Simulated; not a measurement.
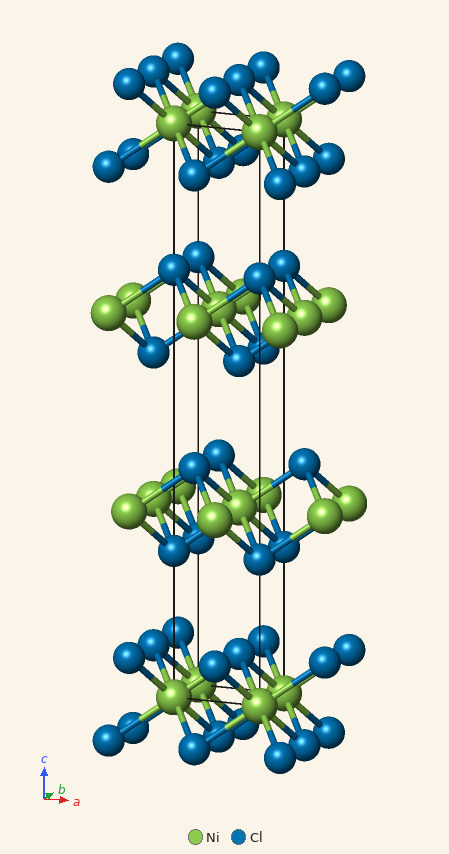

Ball-and-stick drawing of the structure, looking slightly off an axis. The edges of the conventional unit cell are marked. Bonds that leave the box are completed with the atoms at their other ends.

The composition is NiCl2.

Question: Structure type?

Answer: Cadmium chloride (CdCl₂) type.

Question: To which atoms is each Ni bonded?

Answer: Six Cl in an octahedral arrangement.

Question: What does the coordination shell of Cl look like?

Answer: Each Cl has three Ni in a trigonal pyramidal arrangement.

Question: In how many dimensions do the bonds extend?

Answer: The contacts within bonding distance build NiCl2 layers parallel to (001).

The initial geometry was a structure as deposited in the Crystallography Open Database. Earlier steps of the study may have refined or changed the cell and positions. A calculation with the program used it as input.

Time and hardware: a run of the PBE+D3(BJ) single point behind this (3 atoms in its input) took 8.6 s of wall time on one thread of Arm Neoverse V1. The host was shared, so the time is rough. The program was a development build.
